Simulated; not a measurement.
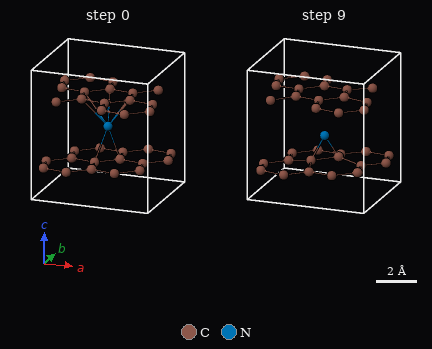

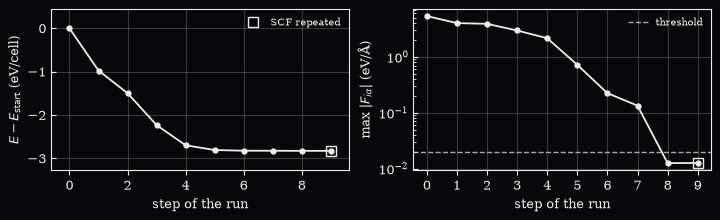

First and last geometry of a relaxation of a defect cell of composition C$_{32}$N, with the history of the run. A ball-and-stick model of the cell of the calculation (origin shifted), seen slightly off an axis.

Case: N interstitial, charge +0, atoms relaxed.

All numbers below come from DFT PBE+D3(BJ), scalar-relativistic, plane waves, PAW.

Input file:
```yaml
crystal:
  lattice:
    - [-4.9310759936, -4.2682922371, 0.0]
    - [4.9310759936, -4.2682922371, 0.0]
    - [0.0, 0.0, 6.7989836733]
  atoms:
    - { symbol: C, position: [0.4166550898, 0.1666550898, 0.7499969864] }
    - { symbol: C, position: [0.0416550898, 0.0416550898, 0.7499969864] }
    - { symbol: C, position: [0.6666550898, 0.9166550898, 0.7499969864] }
    - { symbol: C, position: [0.5416550898, 0.5416550898, 0.7499969864] }
    - { symbol: C, position: [0.1666550898, 0.4166550898, 0.7499969864] }
    - { symbol: C, position: [0.7916550898, 0.2916550898, 0.7499969864] }
    - { symbol: C, position: [0.2916550898, 0.7916550898, 0.7499969864] }
    - { symbol: C, position: [0.9166550898, 0.6666550898, 0.7499969864] }
    - { symbol: C, position: [0.6666550898, 0.4166550898, 0.2500030136] }
    - { symbol: C, position: [0.2916550898, 0.2916550898, 0.2500030136] }
    - { symbol: C, position: [0.9166550898, 0.1666550898, 0.2500030136] }
    - { symbol: C, position: [0.7916550898, 0.7916550898, 0.2500030136] }
    - { symbol: C, position: [0.4166550898, 0.6666550898, 0.2500030136] }
    - { symbol: C, position: [0.0416550898, 0.5416550898, 0.2500030136] }
    - { symbol: C, position: [0.5416550898, 0.0416550898, 0.2500030136] }
    - { symbol: C, position: [0.1666550898, 0.9166550898, 0.2500030136] }
    - { symbol: C, position: [0.8333449102, 0.5833449102, 0.2500030136] }
    - { symbol: C, position: [0.4583449102, 0.4583449102, 0.2500030136] }
    - { symbol: C, position: [0.0833449102, 0.3333449102, 0.2500030136] }
    - { symbol: C, position: [0.9583449102, 0.9583449102, 0.2500030136] }
    - { symbol: C, position: [0.5833449102, 0.8333449102, 0.2500030136] }
    - { symbol: C, position: [0.2083449102, 0.7083449102, 0.2500030136] }
    - { symbol: C, position: [0.7083449102, 0.2083449102, 0.2500030136] }
    - { symbol: C, position: [0.3333449102, 0.0833449102, 0.2500030136] }
    - { symbol: C, position: [0.5833449102, 0.3333449102, 0.7499969864] }
    - { symbol: C, position: [0.2083449102, 0.2083449102, 0.7499969864] }
    - { symbol: C, position: [0.8333449102, 0.0833449102, 0.7499969864] }
    - { symbol: C, position: [0.7083449102, 0.7083449102, 0.7499969864] }
    - { symbol: C, position: [0.3333449102, 0.5833449102, 0.7499969864] }
    - { symbol: C, position: [0.9583449102, 0.4583449102, 0.7499969864] }
    - { symbol: C, position: [0.4583449102, 0.9583449102, 0.7499969864] }
    - { symbol: C, position: [0.0833449102, 0.8333449102, 0.7499969864] }
    - { symbol: "N", position: [0.7516839965, 0.0150290576, 0.0144834097] }
basis:
  ecutwfc: 420
  xc_grid: 2
kpoints:
  mp_grid: { grid: [4, 4, 4], shift: [0.5, 0.5, 0.5] }
hamiltonian:
  xc: pbe
  dispersion: d3bj
scf:
  occupations: { method: gaussian, width: 0.1 }
output:
  forces: true
  stress: false
  eigenvalues: true
  write_density: true
  write_potential: true
  elf: true
  volumetric_format: npy
relax:
  adjacent_minimum: "off"
  f_tol: 0.02
  max_steps: 60
```

Run as
```bash
dft run input.yaml --threads 4 --pin off --max-ram 8192MiB --backend cpu --events-out ev --progress --plain --runs-dir out
```

### What do the curves and the structures tell?

It converged. After 8 accepted moves (9 points after the start) the energy has fallen by 2.824 eV per cell of the calculation. Largest force component: 5.4 eV/Å at the start, 0.013 eV/Å at the end. 1 step only repeated the SCF at the same geometry. The largest move is that of N33, 0.48 Å roughly along −c. By element the largest moves are N 0.48 Å, C 0.21 Å. The cell doesn't change. Among the contacts that change: C15–N33 2.130 → 2.709 Å, C21–N33 2.191 → 2.747 Å, C23–N33 2.082 → 2.628 Å, C3–N33 1.962 → 1.436 Å. Among the angles between lasting bonds that change: C3–C31–C7 120.0° → 117.4°, C1–C31–C7 120.0° → 122.2°.

```
step  E − E(0), meV/atom  largest force component, eV/Å                         note
   0                0.00                         5.3765                             
   1              -29.49                         4.0320                             
   2              -45.29                         3.9071                             
   3              -67.58                         2.9721                             
   4              -81.68                         2.1578                             
   5              -84.99                         0.7208                             
   6              -85.48                         0.2239                             
   7              -85.52                         0.1342                             
   8              -85.59                         0.0125                             
   9              -85.59                         0.0126  same geometry, SCF repeated
```

Limits of the set-up: the cell has an odd number of electrons but was run without spin polarisation; the periodic images lie only 6.5 Å apart, so the values are limited by the cell's size.

Cost: a run of the PBE+D3(BJ) relaxation behind this (33 atoms in its input) took 5.1 min of wall time on 4 threads of Intel Xeon Platinum 8259CL (Skylake/Cascade Lake), with a peak memory of 1.4 GiB. The host was shared with other jobs. The program was a development build.
